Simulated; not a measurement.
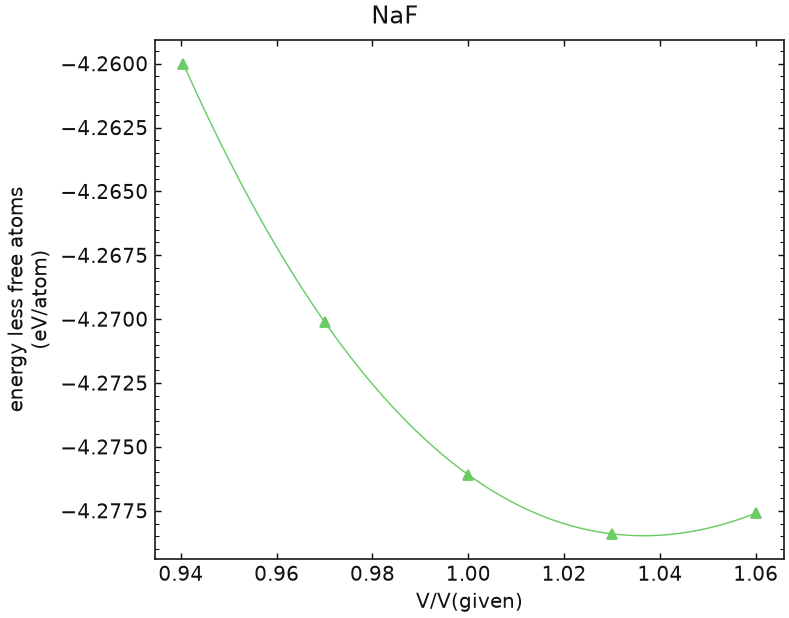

The picture above shows the energy less free atoms against V/V(given) for NaF, space group Fm-3m (No. 225).

Starting cell:
```cif
data_structure
_symmetry_space_group_name_H-M 'P 1'
_symmetry_Int_Tables_number 1
_cell_length_a 3.2856
_cell_length_b 3.2856
_cell_length_c 3.2856
_cell_angle_alpha 60.000
_cell_angle_beta 60.000
_cell_angle_gamma 60.000
_cell_volume 25.08
loop_
_atom_site_label
_atom_site_type_symbol
_atom_site_fract_x
_atom_site_fract_y
_atom_site_fract_z
_atom_site_occupancy
Na1 Na 0.00000 0.00000 0.00000 1
F1 F 0.50000 0.50000 0.50000 1
```

How it was computed, with an electronic-structure code: periodic Kohn-Sham DFT of a crystal at fixed atoms, scaled to the stated factor times the given cell, energy less spherical unpolarised free atoms. Level: PBE.

- method: all-electron LAPW
- relativity: scalar
- k mesh: 10×10×10
- occupations: Fermi–Dirac
- smearing width: 0.02 eV
- basis error target: 0.5 (meV/atom)
- nucleus: Gaussian

V(given) is 12.54 Å³/atom.

This calculation gives: equilibrium volume 13.00 Å³/atom and bulk modulus 44.2 GPa.

Now F is replaced by H on all its sites, which gives NaH in the same structure. The second calculation uses k mesh 12×12×12 and smearing width 0.08 eV. How do these quantities change?

The equilibrium volume rises from 13.00 to 14.13 Å³/atom (+8.7 %) and the bulk modulus falls from 44.2 to 23.2 GPa (−48 %).

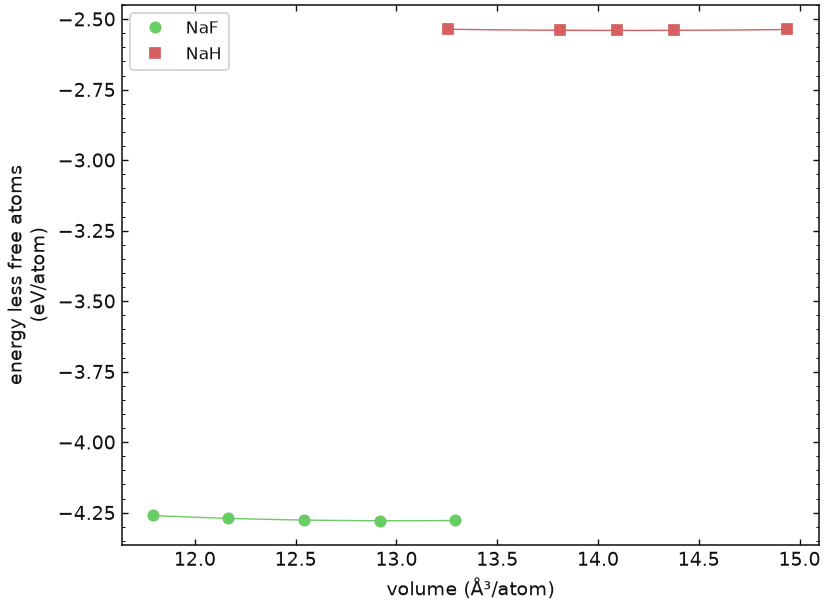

The two results together.

V0 and the bulk modulus come from third-order Birch–Murnaghan fits.

Time and hardware: 10 timed runs behind this (inputs of 2 atoms) took 3.6 to 9 s of wall time each (median 7 s), on one thread (processor not recorded). Launch command of the longest: `dft run input.yaml --threads 1 --pin off --max-ram 2048MiB --backend cpu --events-out ev --progress --plain --runs-dir out`. The program was a development build.
